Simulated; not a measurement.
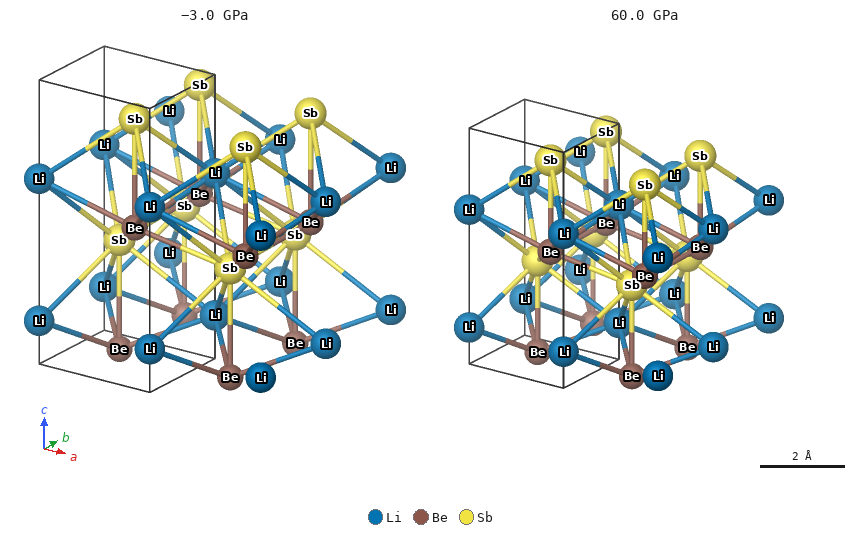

Crystalline LiBeSb (set up in P6_3mc), relaxed (cell and atoms) at several target pressures. The picture shows the first and the last member. Style: ball-and-stick. Shown: the cell of the calculation, repeated 2 × 2 × 1 with one cell outlined, slightly off an axis.

Computed with an electronic-structure code: DFT PBE, scalar-relativistic, plane waves, PAW. Settings: plane-wave cutoff 420 eV; k-point mesh 9 × 9 × 4 at −3.0 to 15.0, 9 × 9 × 6 at 30.0, 12 × 12 × 6 at 60.0 GPa; occupations gaussian; smearing width 0.02 eV; no spin polarisation; cell and atoms relaxed; force threshold 0.008 eV/Å.

| pressure (GPa) | volume (Å³/atom) | a (Å) | c (Å) | band gap (eV) |
| --- | --- | --- | --- | --- |
| −3.0 | 18.015 | 4.245 | 6.926 | 0.93 |
| 0.0 | 16.949 | 4.165 | 6.771 | 0.89 |
| 3.0 | 16.154 | 4.102 | 6.651 | 0.85 |
| 8.0 | ? | ? | ? | ? |
| 15.0 | 14.092 | 3.927 | 6.330 | 0.69 |
| 30.0 | 12.595 | 3.790 | 6.075 | 0.51 |
| 60.0 | 10.856 | 3.617 | 5.750 | 0.14 |

Question: Estimate the missing row from the others, and compare with the calculation.

Answer: Murnaghan's form V = V₀(1 + B′P/B₀)^(−1/B′), with V₀ = 16.949 Å³ from the row at zero pressure, fits the other rows with B₀ = 57.0 GPa and B′ = 3.47 (largest miss 0.052 Å³). At 8.0 GPa it gives 16.949 × (1 + 3.47 × 8.0/57.0)^(−1/3.47) = 15.118 Å³ per atom. The calculation gives 15.138 Å³/atom (a = 4.018 Å, c = 6.496 Å). The estimate is 0.020 Å³/atom too low. For the gap a parabola through the rows 0.0, 3.0, 15.0 gives 0.78 eV, and the calculation 0.78 eV (semilocal gaps, lower than measured ones as a rule). From the first member to the last: Li–Sb 3.049 → 2.581 Å, Li–Sb 2.954 → 2.491 Å, Be–Sb 2.653 → 2.226 Å.

The whole series:

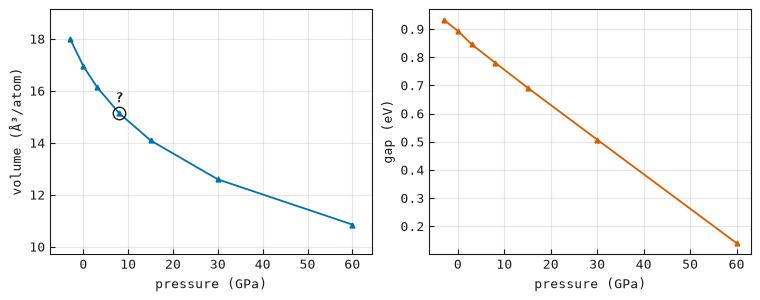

Cost: 7 of the runs behind this (inputs of 6 atoms) needed 24 to 78 s of wall time each (median 43 s), on one thread of Intel Xeon 6975P-C (Granite Rapids), where recorded. For example: PBE cell relaxation, 26 s. Some hosts were shared, and the program was a development build.
